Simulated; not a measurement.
**CsCSN: single-point calculation**

CsCSN (Pnma, 16 atoms in the cell), computed with DFT, PBE, plane-wave PAW, default files, with spin-orbit coupling.

The structure derives from a Materials Project entry. The run did not end well. It belongs to a series of runs on one base structure; here: spin-orbit coupling. Figures and captions count atoms from 1; the log counts them from 0 in places.

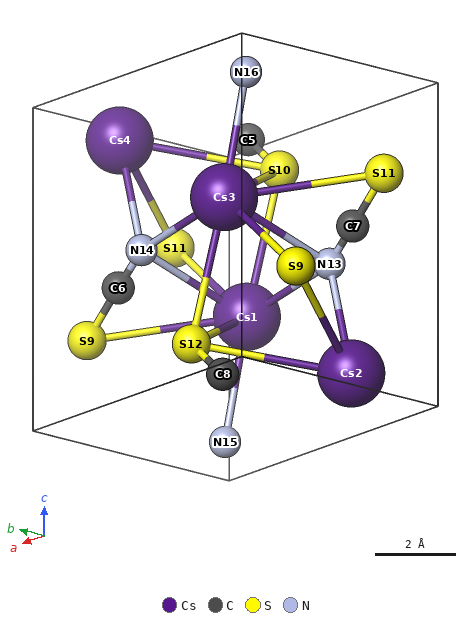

*The input geometry (ball-and-stick view of the cell of the calculation, seen at an oblique angle; atoms are numbered from 1 in the order of the input).*

What the run reported

- outcome: stopped at the time limit
- space group (tolerance 0.01 Å): Pnma (62)
- hardware: 1 thread of Arm Neoverse N1, 24 GiB of memory available, shared host
- wall time: 11 min
- peak memory: 2.2 GiB

What went wrong

The run was cut off by its time limit, so the output is incomplete.

Input
```yaml
crystal:
  lattice:
    - [8.129407, 0.0, 0.0]
    - [0.0, 6.439578, 0.0]
    - [0.0, 0.0, 8.509803]
  atoms:
    - { symbol: Cs, position: [0.680526, 0.25, 0.395238] }
    - { symbol: Cs, position: [0.180526, 0.25, 0.104762] }
    - { symbol: Cs, position: [0.319474, 0.75, 0.604762] }
    - { symbol: Cs, position: [0.819474, 0.75, 0.895238] }
    - { symbol: C, position: [0.67349, 0.25, 0.94112] }
    - { symbol: C, position: [0.82651, 0.75, 0.44112] }
    - { symbol: C, position: [0.17349, 0.25, 0.55888] }
    - { symbol: C, position: [0.32651, 0.75, 0.05888] }
    - { symbol: S, position: [0.975909, 0.75, 0.312556] }
    - { symbol: S, position: [0.524091, 0.25, 0.812556] }
    - { symbol: S, position: [0.024091, 0.25, 0.687444] }
    - { symbol: S, position: [0.475909, 0.75, 0.187444] }
    - { symbol: "N", position: [0.284957, 0.25, 0.467819] }
    - { symbol: "N", position: [0.715043, 0.75, 0.532181] }
    - { symbol: "N", position: [0.784957, 0.25, 0.032181] }
    - { symbol: "N", position: [0.215043, 0.75, 0.967819] }
kpoints:
  mp_grid: { grid: [4, 5, 4] }
scf:
  occupations: { method: fermi_dirac, width: 0.02 }
hamiltonian:
  xc: pbe
  pseudopotentials: { kind: paw_fr }
output:
  forces: true
  stress: true
  populations: true
  efg:
    quadrupole_moments_barn: { Cs: -0.00343, S: -0.0694, "N": 0.02044 }
    contact_densities: true
magnetization:
  noncollinear: true
  spin_orbit: true
```

Command:
```bash
dft run input.yaml --threads 1 --pin off --max-ram 2560MiB --backend cpu --events-out ev --progress --plain --runs-dir out
```

Log
```
Engine: dft, aarch64-unknown-linux-gnu
Pseudopotentials: kind: paw_fr
Pseudopotential: Cs, paw_fr, valence charge 9, recommended cutoff 420 eV (normal), Cs.paw#standard-fr
Pseudopotential: C, paw_fr, valence charge 4, recommended cutoff 420 eV (normal), C.paw#standard-fr
Pseudopotential: S, paw_fr, valence charge 6, recommended cutoff 420 eV (normal), S.paw#standard-fr
Pseudopotential: N, paw_fr, valence charge 5, recommended cutoff 420 eV (normal), N.paw#standard-fr
Functional definition: PBE
  parameter kappa = 0.804
  parameter beta = 0.06672455060314922
  exchange = pbe_x(kappa = kappa, mu = beta*pi^2/3)
  correlation = pbe_c(beta = beta)
non-collinear run that drives no moment, with spin-orbit: no starting moment large enough to seed its density (crystal.atoms[].spin), no starting occupations that ask for one, no magnetisation constraint and no magnetic field, so the semilocal B_xc is pinned to zero
Crystal: 16 atoms, lattice volume = 445.488 Å³
Basis set: ecut = 420 eV, 8727 PW (Γ), exchange–correlation on 120×90×120 points (8 copies of the dense FFT grid, shifted against one another)
Bands: 128, of which v1, the nominal top of the filled ones, is band 96 counted from 1 (95 counted from 0)
Symmetry: 8 space group operations + 8 with time reversal
Magnetic group: BNS 62.442 (UNI 540), of the structure as read, at distance tolerance 7.6e-5 Å
k-points: 27 of 80
Projection manifold: j_resolved (fully-relativistic pseudo-atomic orbitals)
Non-local potential: Cs, projectors of the file, l = 0: 3, l = 1: 4, l = 2: 4, l = 3: 4
Non-local potential: C, projectors of the file, l = 0: 2, l = 1: 4, l = 2: 2
Non-local potential: S, projectors of the file, l = 0: 2, l = 1: 4, l = 2: 4
Non-local potential: N, projectors of the file, l = 0: 2, l = 1: 4, l = 2: 2
PAW form: soft (Blöchl's): semilocal exchange-correlation on the pseudo side does not see the compensation charge
PAW one-centre angular grid: Cs, 194 points (default); XC on 64 Gauss nodes
PAW one-centre angular grid: C, 110 points (default); XC on 64 Gauss nodes
PAW one-centre angular grid: S, 110 points (default); XC on 64 Gauss nodes
PAW one-centre angular grid: N, 110 points (default); XC on 64 Gauss nodes
Initial density: superposition of atomic densities (chi_scale 0.1, normalization cell, long waves kept (reshape's long-wave potential 0.00 eV rms))
Initial wavefunctions: pseudopotential atomic-orbital guess
Functional: x = pbe(κ = 0.804, μ = 0.2195149727645171), c = pbe(β = 0.06672455060314922)
SCF iter   1: F=—  HF=-28858.459550 eV  |F-HF|=—  |Δ(HF+E_count)|=         —  Δρ=4.74e-2  dr2=9.60e0  dr2_m=0.00e0 (ungated)  ethr=3.10e-3  |M|=0.00e0 ∫|m|=0.00e0 μB  |m|>n=0.0e0 m-floor=0.0e0 τ_xc=0.0e0  β_m=0.30  ⟨swp⟩=9.0  Hψ=10281  notcnv=0  defer=118
preconditioner: auto → Resta (q_TF=auto, 2.113 Å⁻¹)  ε∞=3.2  [insulator: Δε(μ)=3.921 eV  Ē_g=10.726 eV  σ=0.020 eV  W_gap=1.00  n_scr=72 (ndim 8)  ℏωp=15.7 eV  f_vac=0.000  D(μ)=0.00/eV (n_scr^D=0)  ε∞_Penn≈3.2]
spin=Noncollinear: Resta preconditioning applied to the charge; magnetization (m_x, m_y, m_z) channels mix plain (no charge-response kernel on spin).
SCF iter   2: F=—  HF=-28856.695031 eV  |F-HF|=—  |Δ(HF+E_count)|=    1.76e0  Δρ=3.23e-2  dr2=3.82e0  dr2_m=0.00e0 (ungated)  ethr=3.10e-3  |M|=0.00e0 ∫|m|=0.00e0 μB  |m|>n=0.0e0 m-floor=0.0e0 τ_xc=0.0e0  β_m=0.50  ⟨swp⟩=2.0  Hψ=2623  notcnv=0  defer=656
SCF iter   3: F=—  HF=-28855.595950 eV  |F-HF|=—  |Δ(HF+E_count)|=    1.10e0  Δρ=1.14e-2  dr2=8.58e-1  dr2_m=0.00e0 (ungated)  ethr=3.10e-3  |M|=0.00e0 ∫|m|=0.00e0 μB  |m|>n=0.0e0 m-floor=0.0e0 τ_xc=0.0e0  β_m=0.50  ⟨swp⟩=2.7  Hψ=2743  notcnv=0  defer=656
SCF iter   4: F=—  HF=-28855.405077 eV  |F-HF|=—  |Δ(HF+E_count)|=   1.91e-1  Δρ=3.02e-3  dr2=4.69e-2  dr2_m=0.00e0 (ungated)  ethr=8.94e-4  |M|=0.00e0 ∫|m|=0.00e0 μB  |m|>n=0.0e0 m-floor=0.0e0 τ_xc=0.0e0  β_m=0.67  ⟨swp⟩=4.2  Hψ=3523  notcnv=0  defer=640
SCF iter   5: F=—  HF=-28855.420841 eV  |F-HF|=—  |Δ(HF+E_count)|=   1.58e-2  Δρ=1.06e-3  dr2=7.11e-3  dr2_m=0.00e0 (ungated)  ethr=4.89e-5  |M|=0.00e0 ∫|m|=0.00e0 μB  |m|>n=0.0e0 m-floor=0.0e0 τ_xc=0.0e0  β_m=0.75  ⟨swp⟩=3.1  Hψ=2233  notcnv=0  defer=640
SCF iter   6: F=—  HF=-28855.425438 eV  |F-HF|=—  |Δ(HF+E_count)|=   4.60e-3  Δρ=2.15e-4  dr2=2.36e-4  dr2_m=0.00e0 (ungated)  ethr=7.41e-6  |M|=0.00e0 ∫|m|=0.00e0 μB  |m|>n=0.0e0 m-floor=0.0e0 τ_xc=0.0e0  β_m=0.83  ⟨swp⟩=2.3  Hψ=2462  notcnv=0  defer=640
SCF iter   7: F=—  HF=-28855.425850 eV  |F-HF|=—  |Δ(HF+E_count)|=   4.12e-4  Δρ=5.65e-5  dr2=1.80e-5  dr2_m=0.00e0 (ungated)  ethr=2.46e-7  |M|=0.00e0 ∫|m|=0.00e0 μB  |m|>n=0.0e0 m-floor=0.0e0 τ_xc=0.0e0  β_m=0.90  ⟨swp⟩=2.0  Hψ=2564  notcnv=0  defer=640
SCF iter   8: F=—  HF=-28855.425756 eV  |F-HF|=—  |Δ(HF+E_count)|=   9.46e-5  Δρ=1.39e-5  dr2=8.37e-7  dr2_m=0.00e0 (ungated)  ethr=1.87e-8  |M|=0.00e0 ∫|m|=0.00e0 μB  |m|>n=0.0e0 m-floor=0.0e0 τ_xc=0.0e0  β_m=0.95  ⟨swp⟩=2.0  Hψ=2836  notcnv=0  defer=640
```

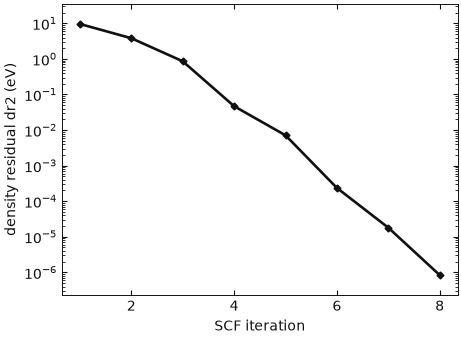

*Convergence of the self-consistent field: density residual dr2 against the SCF iteration.*

The run ended after 8 iterations.
